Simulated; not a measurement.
AlCu: several calculations on one system

Part 1: Relaxation

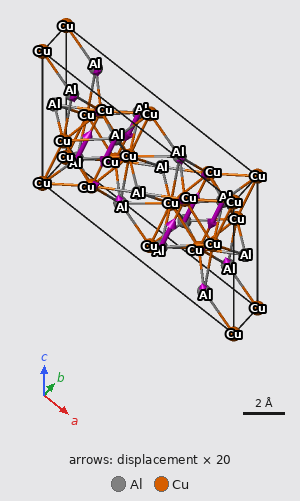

This is a relaxation of solid AlCu (set up in C2/m). The starting structure is drawn; purple arrows show the displacements (the part carried along by the change of the cell is left out), magnified 20 times.

Style: ball-and-stick. Shown: the conventional cell (2 times the calculation's cell), from a free direction. Lengths and directions refer to the drawn axes.

Level of theory: DFT PBE, scalar-relativistic, plane waves, PAW.

Input file:
```yaml
crystal:
  lattice:
    - [6.0326693261, -2.0525, 0.0]
    - [6.0326693261, 2.0525, 0.0]
    - [-3.9605040429, 0.0, 5.6660371475]
  atoms:
    - { symbol: Al, position: [0.5, 0.5, 0.5] }
    - { symbol: Al, position: [0.155, 0.155, 0.853] }
    - { symbol: Al, position: [0.845, 0.845, 0.147] }
    - { symbol: Al, position: [0.382, 0.382, 0.777] }
    - { symbol: Al, position: [0.618, 0.618, 0.223] }
    - { symbol: Cu, position: [0.0, 0.0, 0.0] }
    - { symbol: Cu, position: [0.256, 0.256, 0.272] }
    - { symbol: Cu, position: [0.744, 0.744, 0.728] }
    - { symbol: Cu, position: [0.109, 0.109, 0.446] }
    - { symbol: Cu, position: [0.891, 0.891, 0.554] }
basis:
  ecutwfc: 420
kpoints:
  mp_grid: { grid: [10, 10, 10] }
hamiltonian:
  xc: pbe
scf:
  occupations: { method: gaussian, width: 0.1 }
output:
  forces: true
  stress: true
  eigenvalues: true
  write_density: true
  write_potential: true
  elf: true
  volumetric_format: npy
relax:
  adjacent_minimum: "off"
  f_tol: 0.005
  max_steps: 80
  cell: { stress_tol: 0.05 }
```

Run as
```bash
dft run input.yaml --threads 2 --pin off --max-ram 5120MiB --backend cpu --events-out ev --progress --plain --runs-dir out
```

**Atoms of which element are displaced furthest, and by how much?**

Aluminium: up to 0.088 Å, against 0.023 Å for copper.

**Describe the change and its energy.**

The largest moves relative to the cell, 0.088 Å, are those of Al4 and Al5. Al5 goes roughly along [1 0 3]. By element the largest moves are Al 0.088 Å, Cu 0.023 Å. Cell: a 12.065 → 12.096 Å (+0.3 %), b 4.105 → 4.103 Å (0.0 %), c 6.913 → 6.919 Å (+0.1 %), β 125.0° → 124.8°. Volume +0.5 %. Some distances before and after: Al4–Al5 2.749 → 2.911 Å, Al4–Cu7 2.901 → 2.802 Å, Al4–Cu10 2.606 → 2.560 Å, Al4–Cu6 2.470 → 2.515 Å. The space group stays C2/m (No. 12). After 3 accepted moves (5 points after the start) the energy has fallen by 6.5 meV per atom. The largest force component goes from 0.59 to 0.00078 eV/Å. The pressure goes from 0.67 to 0.01 GPa. The line search rejected the trial step at point 3 of the run, counted from 0. The SCF was repeated once at an unchanged geometry on a basis and grid sized afresh for the cell, which shifted the energy by less than 0.05 meV per atom at most.

Part 2: Relaxation

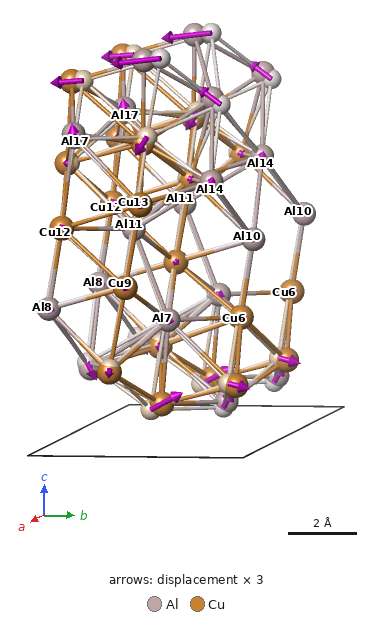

This is a relaxation of a slab of composition AlCu (cut from the C2/m phase). The starting structure is drawn faded, the final one solid; purple arrows show the displacements, magnified 3 times.

The picture is a ball-and-stick view of the 2 × 1 repeat of the cell, outlined in the plane, without the vacuum (origin shifted), seen slightly off an axis.

Case: (0 0 1) slab, atoms relaxed. The slab is the (0 0 1) face of AlCu.

Computed with DFT PBE, scalar-relativistic, plane waves, PAW.

Input
```yaml
crystal:
  lattice:
    - [4.1032876144, 0.0, 0.0]
    - [-2.0516438072, 6.0480067748, 0.0]
    - [0.0, 0.0, 25.8601741474]
  atoms:
    - { symbol: Al, position: [0.4559736193, 0.9119472386, 0.2900212488] }
    - { symbol: Cu, position: [0.8317369115, 0.6634738229, 0.2981780624] }
    - { symbol: Cu, position: [0.0365477403, 0.0730954807, 0.3356718812] }
    - { symbol: Al, position: [0.66315291, 0.3263058201, 0.3475176831] }
    - { symbol: Cu, position: [0.2897580797, 0.5795161595, 0.359363485] }
    - { symbol: Cu, position: [0.4945689086, 0.9891378172, 0.3968573038] }
    - { symbol: Al, position: [0.8703322008, 0.7406644016, 0.4050141174] }
    - { symbol: Al, position: [0.1218952984, 0.2437905969, 0.4245532202] }
    - { symbol: Cu, position: [0.3263058201, 0.6526116402, 0.4573918344] }
    - { symbol: Al, position: [0.5307163417, 0.0614326835, 0.4902304486] }
    - { symbol: Al, position: [0.7822794394, 0.5645588787, 0.5097695514] }
    - { symbol: Cu, position: [0.1580427315, 0.3160854631, 0.517926365] }
    - { symbol: Cu, position: [0.3628535604, 0.7257071208, 0.5554201838] }
    - { symbol: Al, position: [0.9894587301, 0.9789174602, 0.5672659857] }
    - { symbol: Cu, position: [0.6160638998, 0.2321277996, 0.5791117876] }
    - { symbol: Cu, position: [0.8208747287, 0.6417494574, 0.6166056064] }
    - { symbol: Al, position: [0.1966380209, 0.3932760418, 0.62476242] }
    - { symbol: Al, position: [0.4482011185, 0.896402237, 0.6443015228] }
    - { symbol: Cu, position: [0.6526116402, 0.3052232803, 0.677140137] }
    - { symbol: Al, position: [0.8570221618, 0.7140443236, 0.7099787512] }
basis:
  ecutwfc: 420
kpoints:
  mp_grid: { grid: [9, 6, 1] }
hamiltonian:
  xc: pbe
scf:
  occupations: { method: gaussian, width: 0.1 }
output:
  forces: true
  eigenvalues: true
  write_density: true
  write_potential: true
  elf: true
  volumetric_format: npy
relax:
  adjacent_minimum: "off"
  f_tol: 0.02
  max_steps: 60
efield:
  axis: 3
  dipole_correction: true
  ramp_width: 0.04
```

Launched with:
```bash
dft run input.yaml --threads 2 --pin off --max-ram 5120MiB --backend cpu --events-out ev --progress --plain --runs-dir out
```

### Atoms of which element are displaced furthest, and by how much?

Aluminium: up to 0.55 Å, against 0.39 Å for copper.

### Describe the change and its energy.

Over 5 geometry steps the energy falls by 0.489 eV per cell of the calculation. Largest force component: 0.91 eV/Å at the start, 0.012 eV/Å at the end. The atom that moves furthest relative to the layer's centre is Al20 (0.55 Å at 80° to the normal (−c side)). Largest moves by element: Al 0.55 Å, Cu 0.39 Å. The lattice vectors keep their values. Some distances before and after: Cu16–Cu19 2.568 → 2.839 Å, Cu15–Al18 2.639 → 2.894 Å, Cu3–Cu5 3.124 → 2.873 Å, Cu2–Al7 2.802 → 2.557 Å. Bond angles that change, for instance: Al17–Cu19–Al18 91.5° → 102.4°, Cu15–Cu19–Al18 61.2° → 71.5°, Cu16–Al20–Cu19 60.8° → 70.1°. The run took 18 min on 2 threads of Intel(R) Xeon(R) CPU @ 2.60GHz (Ice Lake) (shared host), peak memory 2.4 GiB.

Part 3: A change

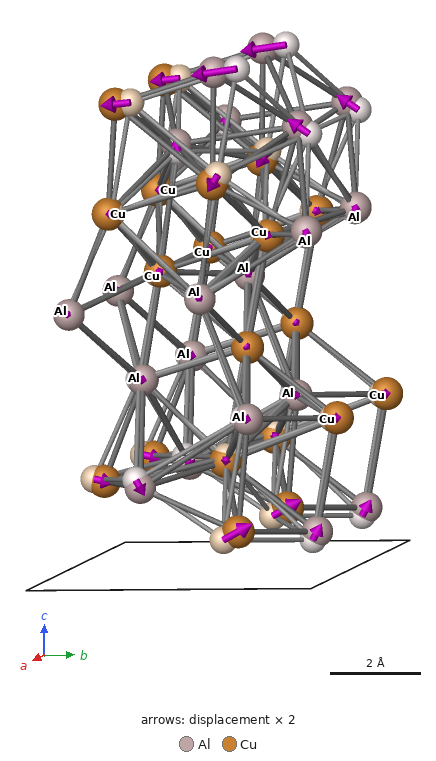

A (0 0 1) slab of AlCu as cut from the relaxed bulk, drawn pale, and a changed version of it, drawn solid. The purple arrows show how the atoms are displaced, magnified 2 times. Style: ball-and-stick. Shown: the 2 × 1 repeat of the cell, outlined in the plane, without the vacuum, slightly off an axis.

These are results of an electronic-structure code, DFT PBE, scalar-relativistic, plane waves, PAW, not measurements. Settings: plane-wave cutoff 420 eV; occupations gaussian; smearing width 0.1 eV; no spin polarisation. The k-mesh is chosen for each cell (9×6×6, 9×6×1).

**Describe the change and its computed effect.**

The atoms of the slab are relaxed at the bulk's in-plane cell. The surface energy (mean of the two faces) falls from 1.71 to 1.55 J/m². The top spacing, between the Al and Cu planes, goes from 0.85 to 0.80 Å (−5.5 %), the bottom one (AlCu to Cu) from 1.08 to 0.84 Å (−21.7 %). The cell doesn't change. The largest move relative to the layer's centre is that of an Al atom, 0.55 Å at 80° to the normal (−c side). By element the largest moves are Al 0.55 Å, Cu 0.39 Å. Some distances before and after: Cu–Cu 2.570 → 2.493 to 2.839 Å, Al–Cu 2.639 → 2.599 to 2.894 Å, Cu–Cu 3.124 → 2.873 Å, Al–Cu 2.802 → 2.557 to 2.904 Å.
